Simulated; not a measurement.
## Geometry relaxation of Al$_{3}$P$_{3}$CO (part 3 of 3)

Continued. System: Al$_{3}$P$_{3}$CO (slab, 8 atoms in the cell). Method: DFT r2SCAN, scalar-relativistic, plane waves, PAW, no spin polarisation; cutoff 500 eV, 9×9×1 k-mesh, Gaussian smearing of 0.05 eV. The structure derives from an entry of the Crystallography Open Database. The input holds or restrains some coordinates. It belongs to a series of runs on one base structure; here: CO put at a top Al site.

Geometry of the input (Å; fractional positions):
```
3.8739  0.0000  0.0000
-1.9369  3.3549  0.0000
0.0000  0.0000  27.2668
P  0.0000  0.0000  0.3117
Al 0.3333  0.6667  0.3407
P  0.3333  0.6667  0.4277
Al 0.6667  0.3333  0.4527
P  0.6667  0.3333  0.5447
Al 0.0000  0.0000  0.5659
C  0.0000  0.0000  0.6400
O  0.0000  0.0000  0.6821
```

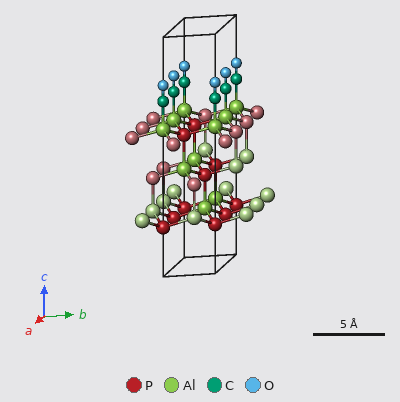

Figure 1. The geometry at step 4 of the log (ball-and-stick view of the 2 × 1 repeat of the cell, with the vacuum cut short, seen slightly off an axis; neighbours outside the cell are drawn fainter).

## Results in brief

```json
{"quantity": "outcome", "value": "converged under the restraints of the input"}
{"quantity": "electrons treated", "value": "34"}
{"quantity": "free energy", "value": "−4719.4450 eV"}
{"quantity": "work function, top face", "value": "4.00 eV"}
{"quantity": "work function, bottom face", "value": "6.60 eV"}
{"quantity": "Fermi energy", "value": "−0.734 eV"}
{"quantity": "gap on the k-point mesh", "value": "none (metallic)"}
{"quantity": "final volume", "value": "354.37 Å³"}
{"quantity": "work function (upper face)", "value": "4.00 eV"}
{"quantity": "largest force (length of the vector) at the end, held atoms and coordinates included", "value": "0.912 eV/Å"}
{"quantity": "wall time", "value": "59 s (CPU time 1.9 min)"}
{"quantity": "peak memory", "value": "1.4 GiB"}
```

## Notes

Notes on the run: the exchange-correlation potential is rough where the density is thin.

Hardware used: 2 threads of Intel Xeon 6975P-C (Granite Rapids). The host was shared with other jobs. The program was a development build.
